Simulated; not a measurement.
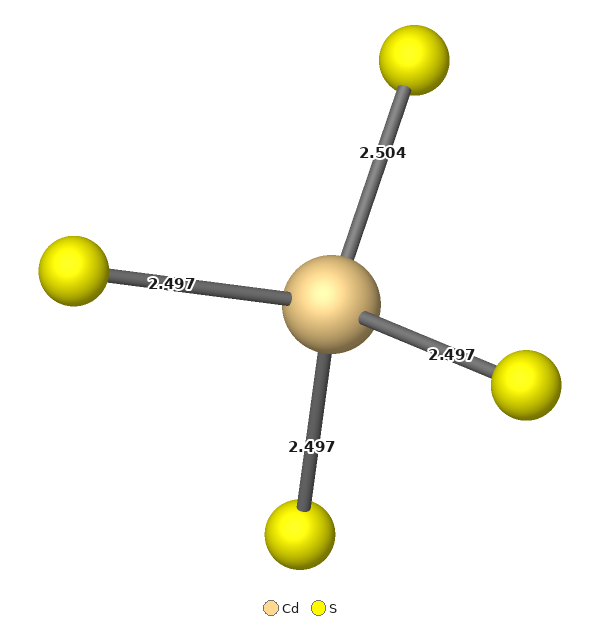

The surroundings of site Cd1 (at 0.667, 0.333, 0.329) in CdS (R3m), with bond lengths in Å.

The cell is taken from the end point of a relaxation (final pressure about 1.9 GPa) with DFT PBEsol, scalar-relativistic, plane waves, PAW.

```
CELL_PARAMETERS angstrom
4.00100 0.00000 0.00000
-2.00050 3.46497 0.00000
0.00000 0.00000 10.35678
ATOMIC_POSITIONS crystal
Cd 0.66667 0.33333 0.32920
S 0.66667 0.33333 0.08747
Cd 0.33333 0.66667 0.66253
S 0.33333 0.66667 0.42080
Cd 0.00000 0.00000 0.99586
S 0.00000 0.00000 0.75414
```

Bond valence s = exp((R0 − d)/b), R0 fitted to published crystal structures with b = 0.37 Å; R0 in Å: Cd2+–S 2.282.

**Calculate the bond-valence sum of Cd1 from the bonds drawn.**

3 × 0.559 + 1 × 0.549 = 2.23 v.u., against a formal valence of 2: overbonded (bonds short for this ion) by 0.23.

**And over the whole structure?**

| site | x, y, z | formal valence | bond-valence sum | difference |
| --- | --- | --- | --- | --- |
| Cd1 | 0.667, 0.333, 0.329 | +2 | 2.24 | 0.24 |
| S1 | 0.667, 0.333, 0.087 | −2 | 2.24 | 0.24 |

These sums include all anions within 5 Å. The global instability index (root mean square of the differences over all atoms) is 0.24 v.u.: above 0.2, which by the usual rule of thumb marks a strained structure, or a parameter that doesn't suit the bond.

The PBEsol cell relaxation behind this (2 atoms in its input) took 67 s (wall time) on one thread (processor not recorded). The program was a development build.
